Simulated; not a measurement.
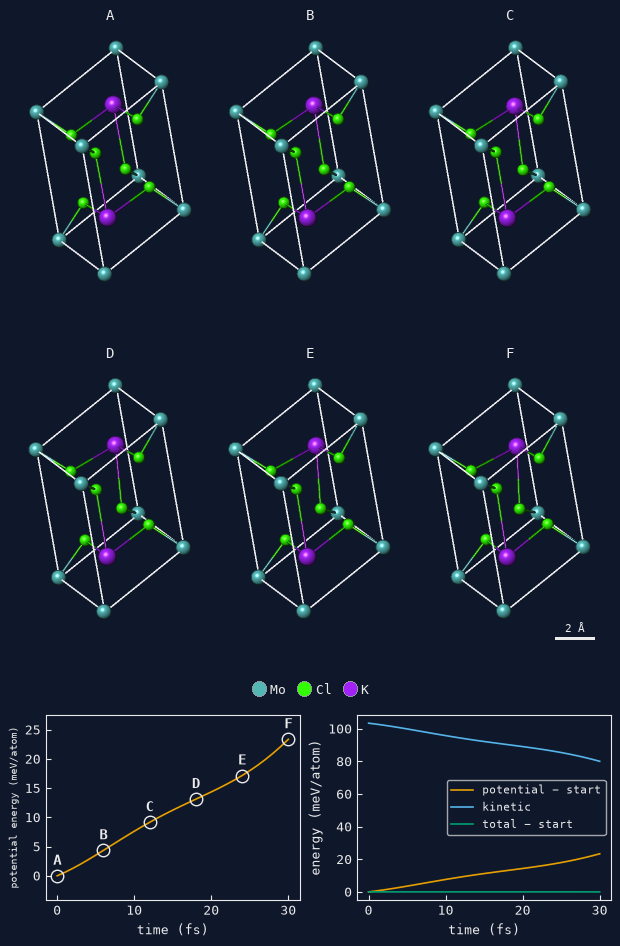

A Born-Oppenheimer molecular dynamics run of a 9-atom cell of K₂MoCl₆ (set up in Fm-3m), 30 fs long. Frames (A at 0 fs, B at 6 fs, C at 12 fs, D at 18 fs, E at 24 fs, F at 30 fs) and the history of the run. Style: ball-and-stick. Shown: the reduced simulation cell, slightly off an axis. Bonds to atoms that aren't drawn are left out. Lengths and directions refer to the drawn axes.

Level of theory: DFT, PAW plane waves, PBEsol. Settings: plane-wave cutoff 420 eV; k-point mesh 3 × 3 × 3; Fermi-Dirac smearing 0.1 eV; constant energy (NVE); velocities drawn for 900 K; time step 1 fs.

The input:
```yaml
crystal:
  lattice:
    - [0.0, 4.928356, 4.928356]
    - [4.928356, 0.0, 4.928356]
    - [4.928356, 4.928356, 0.0]
  atoms:
    - { symbol: Mo, position: [0.0, 0.0, 0.0] }
    - { symbol: Cl, position: [0.765, 0.235, 0.235] }
    - { symbol: Cl, position: [0.235, 0.765, 0.235] }
    - { symbol: Cl, position: [0.235, 0.765, 0.765] }
    - { symbol: Cl, position: [0.765, 0.235, 0.765] }
    - { symbol: Cl, position: [0.235, 0.235, 0.765] }
    - { symbol: Cl, position: [0.765, 0.765, 0.235] }
    - { symbol: K, position: [0.25, 0.25, 0.25] }
    - { symbol: K, position: [0.75, 0.75, 0.75] }
kpoints:
  mp_grid: { grid: [3, 3, 3] }
magnetization:
  spin_polarized: false
scf:
  occupations: { method: fermi_dirac, width: 0.1 }
hamiltonian:
  pseudopotentials: { kind: paw }
  xc: pbesol
basis:
  ecutwfc: 420
md:
  timestep: 1.0
  n_steps: 30
  ensemble: nve
  temperature: 900.0
  initial_velocities: maxwell_boltzmann
  seed: 854106
```

Command:
```bash
dft run input.yaml --threads 2 --pin off --max-ram 2560MiB --backend cpu --events-out ev --progress --plain --runs-dir out
```

Question: Describe the run.

Answer: The mean temperature in the second half is 756 K (standard deviation 32 K). The potential energy in the second half lies on average 16.5 meV per atom above the first frame. Root-mean-square distances from the starting positions over the second half, with the common drift of all atoms taken out: K 0.17 Å, Cl 0.16 Å, Mo 0.07 Å. The run lasts only 30 fs, too short to tell vibration from diffusion.

The run behind this (9 atoms in its input) took 77 s on 2 threads (processor not recorded). The program was a development build.
